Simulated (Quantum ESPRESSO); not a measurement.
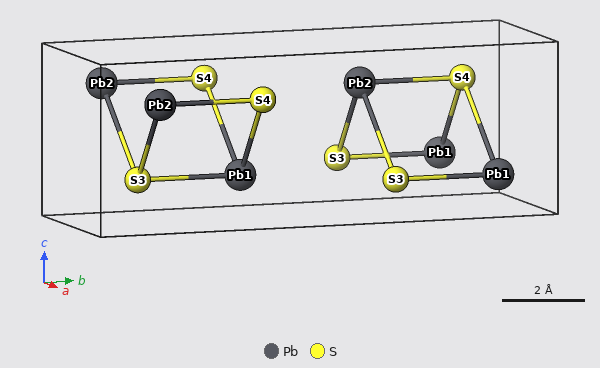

Figure 1. The structure (ball-and-stick view of the cell 2 times as large as that of the calculation, set on its symmetry axes, seen slightly off an axis; atoms are numbered from 1 in the order of the input). An atom can appear more than once, as a periodic image. Near neighbours in the periodic cell (some may lie outside the picture): Pb has 5 S at 2.69 to 2.99 Å; S has 5 Pb at 2.69 to 2.99 Å.

Electronic-structure run, with input and output: PbS (part 1 of 3)

PbS (4 atoms in the cell), computed with Kohn-Sham DFT of a periodic cell, r2SCAN, SG15 PBE 1.2, no spin polarisation (Quantum ESPRESSO 7.5).

The structure derives from a Materials Project entry.

Input file
```
&CONTROL
  calculation = 'scf'
  prefix = 'pwscf'
  outdir = './tmp'
  pseudo_dir = './pseudo'
  tprnfor = .true.
  tstress = .true.
  disk_io = 'low'
/
&SYSTEM
  ibrav = 0
  celldm(1) = 8
  nat = 4
  ntyp = 2
  ecutwfc = 56
  nbnd = 28
  input_dft = 'r2scan'
  occupations = 'smearing'
  smearing = 'fd'
  degauss = 0.00367493
  nosym = .true.
/
&ELECTRONS
  conv_thr = 1d-08
  electron_maxstep = 120
  mixing_beta = 0.5
/
ATOMIC_SPECIES
Pb   207.2000 Pb_ONCV_PBE-1.2.upf
S     32.0600 S_ONCV_PBE-1.2.upf
CELL_PARAMETERS alat
  0.4913176182159  -1.4152387757724   0.0000000000000
  0.4913176182159   1.4152387757724   0.0000000000000
  0.0000000000000   0.0000000000000   1.0108430719970
ATOMIC_POSITIONS crystal
Pb     0.1305633500    0.8694366500    0.2500000000
Pb     0.8694366500    0.1305633500    0.7500000000
S      0.3547970900    0.6452029100    0.2500000000
S      0.6452029100    0.3547970900    0.7500000000
K_POINTS automatic
6 6 5 0 0 0
```

File bands.in
```
&CONTROL
  calculation = 'bands'
  prefix = 'pwscf'
  outdir = './tmp'
  pseudo_dir = './pseudo'
  disk_io = 'low'
  verbosity = 'high'
/
&SYSTEM
  ibrav = 0
  celldm(1) = 8
  nat = 4
  ntyp = 2
  ecutwfc = 56
  nbnd = 28
  input_dft = 'r2scan'
  occupations = 'smearing'
  smearing = 'fd'
  degauss = 0.00367493
  nosym = .true.
/
&ELECTRONS
  conv_thr = 1d-08
  electron_maxstep = 120
  mixing_beta = 0.5
  diago_full_acc = .true.
  startingwfc = 'random'
/
ATOMIC_SPECIES
Pb   207.2000 Pb_ONCV_PBE-1.2.upf
S     32.0600 S_ONCV_PBE-1.2.upf
CELL_PARAMETERS alat
  0.4913176182159  -1.4152387757724   0.0000000000000
  0.4913176182159   1.4152387757724   0.0000000000000
  0.0000000000000   0.0000000000000   1.0108430719970
ATOMIC_POSITIONS crystal
Pb     0.1305633500    0.8694366500    0.2500000000
Pb     0.8694366500    0.1305633500    0.7500000000
S      0.3547970900    0.6452029100    0.2500000000
S      0.6452029100    0.3547970900    0.7500000000
K_POINTS crystal
60
 0.0000000000  0.0000000000  0.0000000000 1
 0.0466884040  0.0466884040  0.0000000000 1
 0.0933768081  0.0933768081  0.0000000000 1
 0.1400652121  0.1400652121  0.0000000000 1
 0.1867536161  0.1867536161  0.0000000000 1
 0.2334420202  0.2334420202  0.0000000000 1
 0.2801304242  0.2801304242  0.0000000000 1
 0.0000000000  0.5000000000  0.0000000000 1
 0.0000000000  0.5000000000  0.1000000000 1
 0.0000000000  0.5000000000  0.2000000000 1
 0.0000000000  0.5000000000  0.3000000000 1
 0.0000000000  0.5000000000  0.4000000000 1
 0.0000000000  0.5000000000  0.5000000000 1
 0.2801304242  0.2801304242  0.5000000000 1
 0.2334420202  0.2334420202  0.5000000000 1
 0.1867536161  0.1867536161  0.5000000000 1
 0.1400652121  0.1400652121  0.5000000000 1
 0.0933768081  0.0933768081  0.5000000000 1
 0.0466884040  0.0466884040  0.5000000000 1
 0.0000000000  0.0000000000  0.5000000000 1
 0.0000000000  0.0000000000  0.4166666667 1
 0.0000000000  0.0000000000  0.3333333333 1
 0.0000000000  0.0000000000  0.2500000000 1
 0.0000000000  0.0000000000  0.1666666667 1
 0.0000000000  0.0000000000  0.0833333333 1
 0.0000000000  0.0000000000  0.0000000000 1
-0.1250000000  0.1250000000  0.0000000000 1
-0.2500000000  0.2500000000  0.0000000000 1
-0.3750000000  0.3750000000  0.0000000000 1
-0.5000000000  0.5000000000  0.0000000000 1
-0.4560260848  0.5439739152  0.0000000000 1
-0.4120521697  0.5879478303  0.0000000000 1
-0.3680782545  0.6319217455  0.0000000000 1
-0.3241043394  0.6758956606  0.0000000000 1
-0.2801304242  0.7198695758  0.0000000000 1
-0.2801304242  0.7198695758  0.0833333333 1
-0.2801304242  0.7198695758  0.1666666667 1
-0.2801304242  0.7198695758  0.2500000000 1
-0.2801304242  0.7198695758  0.3333333333 1
-0.2801304242  0.7198695758  0.4166666667 1
-0.2801304242  0.7198695758  0.5000000000 1
-0.3167753535  0.6832246465  0.5000000000 1
-0.3534202828  0.6465797172  0.5000000000 1
-0.3900652121  0.6099347879  0.5000000000 1
-0.4267101414  0.5732898586  0.5000000000 1
-0.4633550707  0.5366449293  0.5000000000 1
-0.5000000000  0.5000000000  0.5000000000 1
-0.5000000000  0.5000000000  0.4285714286 1
-0.5000000000  0.5000000000  0.3571428571 1
-0.5000000000  0.5000000000  0.2857142857 1
-0.5000000000  0.5000000000  0.2142857143 1
-0.5000000000  0.5000000000  0.1428571429 1
-0.5000000000  0.5000000000  0.0714285714 1
-0.5000000000  0.5000000000  0.0000000000 1
 0.0000000000  0.0000000000  0.5000000000 1
-0.1000000000  0.1000000000  0.5000000000 1
-0.2000000000  0.2000000000  0.5000000000 1
-0.3000000000  0.3000000000  0.5000000000 1
-0.4000000000  0.4000000000  0.5000000000 1
-0.5000000000  0.5000000000  0.5000000000 1
```

Hardware: 4 threads of AMD EPYC 7571, 64 GiB of memory available, shared host.

Launch command:
```bash
OMP_NUM_THREADS=1 mpirun -n 4 pw.x -nk 2 -in pw.in > pw.out
OMP_NUM_THREADS=1 mpirun -n 4 pw.x -nk 4 -in bands.in > bands.out
```

What the program printed
```
This program is part of the open-source Quantum ESPRESSO suite
     for quantum simulation of materials; please cite
         "P. Giannozzi et al., J. Phys.:Condens. Matter 21 395502 (2009);
         "P. Giannozzi et al., J. Phys.:Condens. Matter 29 465901 (2017);
         "P. Giannozzi et al., J. Chem. Phys. 152 154105 (2020);
          URL
     in publications or presentations arising from this work. More details at

     IMPORTANT: XC functional enforced from input :
     Exchange-correlation= R2SCAN
                           (   0   0   0   0   0 497 498)
     Any further DFT definition will be discarded
     Please, verify this is what you really want

     K-points division:     npool     =       2
     Subspace diagonalization in iterative solution of the eigenvalue problem:
     a serial algorithm will be used

     --------------------
     sticks:   dense  smooth     PW     G-vecs:    dense   smooth      PW
     Min         791     791    246                20388    20388    3512
     Max         792     792    247                20389    20389    3513
     Sum        1583    1583    493                40777    40777    7025

     Using Slab Decomposition

     bravais-lattice index     =            0
     lattice parameter (alat)  =       8.0000  a.u.
     unit-cell volume          =     719.7402 (a.u.)^3
     number of atoms/cell      =            4
     number of atomic types    =            2
     number of electrons       =        40.00
     number of Kohn-Sham states=           28
     kinetic-energy cutoff     =      56.0000  Ry
     charge density cutoff     =     224.0000  Ry
     scf convergence threshold =      1.0E-08
     mixing beta               =       0.5000
     number of iterations used =            8  plain     mixing
     Exchange-correlation= R2SCAN
                           (   0   0   0   0   0 497 498)

     celldm(1)=   8.000000  celldm(2)=   0.000000  celldm(3)=   0.000000
     celldm(4)=   0.000000  celldm(5)=   0.000000  celldm(6)=   0.000000

     crystal axes: (cart. coord. in units of alat)
               a(1) = (   0.491318  -1.415239   0.000000 )
               a(2) = (   0.491318   1.415239   0.000000 )
               a(3) = (   0.000000   0.000000   1.010843 )

     reciprocal axes: (cart. coord. in units 2 pi/alat)
               b(1) = (  1.017672 -0.353297  0.000000 )
               b(2) = (  1.017672  0.353297 -0.000000 )
               b(3) = ( -0.000000  0.000000  0.989273 )

     PseudoPot. # 1 for Pb read from file:
     Pb_ONCV_PBE-1.2.upf
     Pseudo is Norm-conserving, Zval = 14.0
     Generated using ONCVPSP code by D. R. Hamann
     Using radial grid of  602 points,  8 beta functions with:
                l(1) =   0
                l(2) =   0
                l(3) =   1
                l(4) =   1
                l(5) =   2
                l(6) =   2
                l(7) =   3
                l(8) =   3

     PseudoPot. # 2 for S  read from file:
     S_ONCV_PBE-1.2.upf
     Pseudo is Norm-conserving, Zval =  6.0
     Generated using ONCVPSP code by D. R. Hamann
     Using radial grid of  602 points,  4 beta functions with:
                l(1) =   0
                l(2) =   0
                l(3) =   1
                l(4) =   1

     atomic species   valence    mass     pseudopotential
     Pb               14.00   207.20000     Pb( 1.00)
     S                 6.00    32.06000     S ( 1.00)

     No symmetry found

   Cartesian axes

     site n.     atom                  positions (alat units)
         1        Pb     tau(   1) = (   0.4913176   1.0456821   0.2527108  )
         2        Pb     tau(   2) = (   0.4913176  -1.0456821   0.7581323  )
         3        S      tau(   3) = (   0.4913176   0.4109936   0.2527108  )
         4        S      tau(   4) = (   0.4913176  -0.4109936   0.7581323  )

     number of k points=    92  Fermi-Dirac smearing, width (Ry)=  0.0037
                       cart. coord. in units 2pi/alat
        k(    1) = (   0.0000000   0.0000000   0.0000000), wk =   0.0111111
        k(    2) = (   0.0000000   0.0000000   0.1978546), wk =   0.0222222
        k(    3) = (   0.0000000   0.0000000   0.3957093), wk =   0.0222222
        k(    4) = (   0.1696119   0.0588829   0.0000000), wk =   0.0222222
        k(    5) = (   0.1696119   0.0588829   0.1978546), wk =   0.0222222
        k(    6) = (   0.1696119   0.0588829   0.3957093), wk =   0.0222222
        k(    7) = (   0.1696119   0.0588829  -0.3957093), wk =   0.0222222
        k(    8) = (   0.1696119   0.0588829  -0.1978546), wk =   0.0222222
        k(    9) = (   0.3392239   0.1177658   0.0000000), wk =   0.0222222
        k(   10) = (   0.3392239   0.1177658   0.1978546), wk =   0.0222222
        k(   11) = (   0.3392239   0.1177658   0.3957093), wk =   0.0222222
        k(   12) = (   0.3392239   0.1177658  -0.3957093), wk =   0.0222222
        k(   13) = (   0.3392239   0.1177658  -0.1978546), wk =   0.0222222
        k(   14) = (  -0.5088358  -0.1766486   0.0000000), wk =   0.0111111
        k(   15) = (  -0.5088358  -0.1766486   0.1978546), wk =   0.0222222
        k(   16) = (  -0.5088358  -0.1766486   0.3957093), wk =   0.0222222
        k(   17) = (   0.1696119  -0.0588829   0.0000000), wk =   0.0222222
        k(   18) = (   0.1696119  -0.0588829   0.1978546), wk =   0.0222222
        k(   19) = (   0.1696119  -0.0588829   0.3957093), wk =   0.0222222
        k(   20) = (   0.1696119  -0.0588829  -0.3957093), wk =   0.0222222
        k(   21) = (   0.1696119  -0.0588829  -0.1978546), wk =   0.0222222
        k(   22) = (   0.3392239   0.0000000   0.0000000), wk =   0.0222222
        k(   23) = (   0.3392239   0.0000000   0.1978546), wk =   0.0222222
        k(   24) = (   0.3392239   0.0000000   0.3957093), wk =   0.0222222
        k(   25) = (   0.3392239   0.0000000  -0.3957093), wk =   0.0222222
        k(   26) = (   0.3392239   0.0000000  -0.1978546), wk =   0.0222222
        k(   27) = (   0.5088358   0.0588829   0.0000000), wk =   0.0222222
        k(   28) = (   0.5088358   0.0588829   0.1978546), wk =   0.0222222
        k(   29) = (   0.5088358   0.0588829   0.3957093), wk =   0.0222222
        k(   30) = (   0.5088358   0.0588829  -0.3957093), wk =   0.0222222
        k(   31) = (   0.5088358   0.0588829  -0.1978546), wk =   0.0222222
        k(   32) = (  -0.3392239  -0.2355315   0.0000000), wk =   0.0222222
        k(   33) = (  -0.3392239  -0.2355315   0.1978546), wk =   0.0222222
        k(   34) = (  -0.3392239  -0.2355315   0.3957093), wk =   0.0222222
        k(   35) = (  -0.3392239  -0.2355315  -0.3957093), wk =   0.0222222
        k(   36) = (  -0.3392239  -0.2355315  -0.1978546), wk =   0.0222222
        k(   37) = (  -0.1696119  -0.1766486   0.0000000), wk =   0.0222222
        k(   38) = (  -0.1696119  -0.1766486   0.1978546), wk =   0.0222222
        k(   39) = (  -0.1696119  -0.1766486   0.3957093), wk =   0.0222222
        k(   40) = (  -0.1696119  -0.1766486  -0.3957093), wk =   0.0222222
        k(   41) = (  -0.1696119  -0.1766486  -0.1978546), wk =   0.0222222
        k(   42) = (   0.0000000  -0.1177658   0.0000000), wk =   0.0222222
        k(   43) = (   0.0000000  -0.1177658   0.1978546), wk =   0.0222222
        k(   44) = (   0.0000000  -0.1177658   0.3957093), wk =   0.0222222
        k(   45) = (   0.0000000  -0.1177658  -0.3957093), wk =   0.0222222
        k(   46) = (   0.0000000  -0.1177658  -0.1978546), wk =   0.0222222
        k(   47) = (   0.3392239  -0.1177658   0.0000000), wk =   0.0222222
        k(   48) = (   0.3392239  -0.1177658   0.1978546), wk =   0.0222222
        k(   49) = (   0.3392239  -0.1177658   0.3957093), wk =   0.0222222
        k(   50) = (   0.3392239  -0.1177658  -0.3957093), wk =   0.0222222
        k(   51) = (   0.3392239  -0.1177658  -0.1978546), wk =   0.0222222
        k(   52) = (   0.5088358  -0.0588829   0.0000000), wk =   0.0222222
        k(   53) = (   0.5088358  -0.0588829   0.1978546), wk =   0.0222222
        k(   54) = (   0.5088358  -0.0588829   0.3957093), wk =   0.0222222
        k(   55) = (   0.5088358  -0.0588829  -0.3957093), wk =   0.0222222
        k(   56) = (   0.5088358  -0.0588829  -0.1978546), wk =   0.0222222
        k(   57) = (   0.6784478   0.0000000   0.0000000), wk =   0.0222222
        k(   58) = (   0.6784478   0.0000000   0.1978546), wk =   0.0222222
        k(   59) = (   0.6784478   0.0000000   0.3957093), wk =   0.0222222
        k(   60) = (   0.6784478   0.0000000  -0.3957093), wk =   0.0222222
        k(   61) = (   0.6784478   0.0000000  -0.1978546), wk =   0.0222222
        k(   62) = (  -0.1696119  -0.2944144   0.0000000), wk =   0.0222222
        k(   63) = (  -0.1696119  -0.2944144   0.1978546), wk =   0.0222222
        k(   64) = (  -0.1696119  -0.2944144   0.3957093), wk =   0.0222222
        k(   65) = (  -0.1696119  -0.2944144  -0.3957093), wk =   0.0222222
        k(   66) = (  -0.1696119  -0.2944144  -0.1978546), wk =   0.0222222
        k(   67) = (  -0.0000000  -0.2355315   0.0000000), wk =   0.0222222
        k(   68) = (  -0.0000000  -0.2355315   0.1978546), wk =   0.0222222
        k(   69) = (  -0.0000000  -0.2355315   0.3957093), wk =   0.0222222
        k(   70) = (  -0.0000000  -0.2355315  -0.3957093), wk =   0.0222222
        k(   71) = (  -0.0000000  -0.2355315  -0.1978546), wk =   0.0222222
        k(   72) = (   0.1696119  -0.1766486   0.0000000), wk =   0.0222222
        k(   73) = (   0.1696119  -0.1766486   0.1978546), wk =   0.0222222
        k(   74) = (   0.1696119  -0.1766486   0.3957093), wk =   0.0222222
        k(   75) = (   0.1696119  -0.1766486  -0.3957093), wk =   0.0222222
        k(   76) = (   0.1696119  -0.1766486  -0.1978546), wk =   0.0222222
        k(   77) = (  -0.5088358   0.1766486   0.0000000), wk =   0.0111111
        k(   78) = (  -0.5088358   0.1766486   0.1978546), wk =   0.0222222
        k(   79) = (  -0.5088358   0.1766486   0.3957093), wk =   0.0222222
        k(   80) = (  -0.3392239   0.2355315   0.0000000), wk =   0.0222222
        k(   81) = (  -0.3392239   0.2355315   0.1978546), wk =   0.0222222
        k(   82) = (  -0.3392239   0.2355315   0.3957093), wk =   0.0222222
        k(   83) = (  -0.3392239   0.2355315  -0.3957093), wk =   0.0222222
        k(   84) = (  -0.3392239   0.2355315  -0.1978546), wk =   0.0222222
        k(   85) = (  -0.1696119   0.2944144   0.0000000), wk =   0.0222222
        k(   86) = (  -0.1696119   0.2944144   0.1978546), wk =   0.0222222
        k(   87) = (  -0.1696119   0.2944144   0.3957093), wk =   0.0222222
        k(   88) = (  -0.1696119   0.2944144  -0.3957093), wk =   0.0222222
        k(   89) = (  -0.1696119   0.2944144  -0.1978546), wk =   0.0222222
        k(   90) = (  -1.0176716   0.0000000   0.0000000), wk =   0.0111111
        k(   91) = (  -1.0176716   0.0000000   0.1978546), wk =   0.0222222
        k(   92) = (  -1.0176716   0.0000000   0.3957093), wk =   0.0222222

     Dense  grid:    40777 G-vectors     FFT dimensions: (  60,  60,  40)

     WARNING: libxc functional with ID  497 depends
      on external parameters: check the user_guide of
      QE if you need to modify them or to check their
      default values.

     WARNING: libxc functional with ID  498 depends
      on external parameters: check the user_guide of
      QE if you need to modify them or to check their
      default values.

     Initial potential from superposition of free atoms

     starting charge      39.7752, renormalised to      40.0000
     Starting wfcs are random

     Self-consistent Calculation

     iteration #  1     ecut=    56.00 Ry     beta= 0.50
     Davidson diagonalization with overlap
     ethr =  1.00E-02,  avg # of iterations =  9.6

     total energy              =    -265.33990612 Ry
     estimated scf accuracy    <      18.95094421 Ry

     iteration #  2     ecut=    56.00 Ry     beta= 0.50
     Davidson diagonalization with overlap
     ethr =  1.00E-02,  avg # of iterations =  1.0

     total energy              =    -265.57568503 Ry
     estimated scf accuracy    <       5.99420220 Ry

     iteration #  3     ecut=    56.00 Ry     beta= 0.50
     Davidson diagonalization with overlap
     ethr =  1.00E-02,  avg # of iterations =  1.0

     total energy              =    -265.58369252 Ry
     estimated scf accuracy    <       0.11637404 Ry

     iteration #  4     ecut=    56.00 Ry     beta= 0.50
     Davidson diagonalization with overlap
     ethr =  2.91E-04,  avg # of iterations =  2.5

     total energy              =    -265.59934485 Ry
     estimated scf accuracy    <       0.00454267 Ry

     iteration #  5     ecut=    56.00 Ry     beta= 0.50
     Davidson diagonalization with overlap
     ethr =  1.14E-05,  avg # of iterations =  6.5

     total energy              =    -265.59993501 Ry
     estimated scf accuracy    <       0.00027759 Ry

     iteration #  6     ecut=    56.00 Ry     beta= 0.50
     Davidson diagonalization with overlap
     ethr =  6.94E-07,  avg # of iterations =  2.4

     total energy              =    -265.59998659 Ry
     estimated scf accuracy    <       0.00008256 Ry

     iteration #  7     ecut=    56.00 Ry     beta= 0.50
     Davidson diagonalization with overlap
     ethr =  2.06E-07,  avg # of iterations =  1.0

     total energy              =    -265.59999254 Ry
     estimated scf accuracy    <       0.00000251 Ry
```

Cost: the r2SCAN band structure behind this (4 atoms in its input) took 11 min of wall time on 4 MPI ranks of AMD EPYC 7571. The machine was shared with other jobs, which can slow a run.
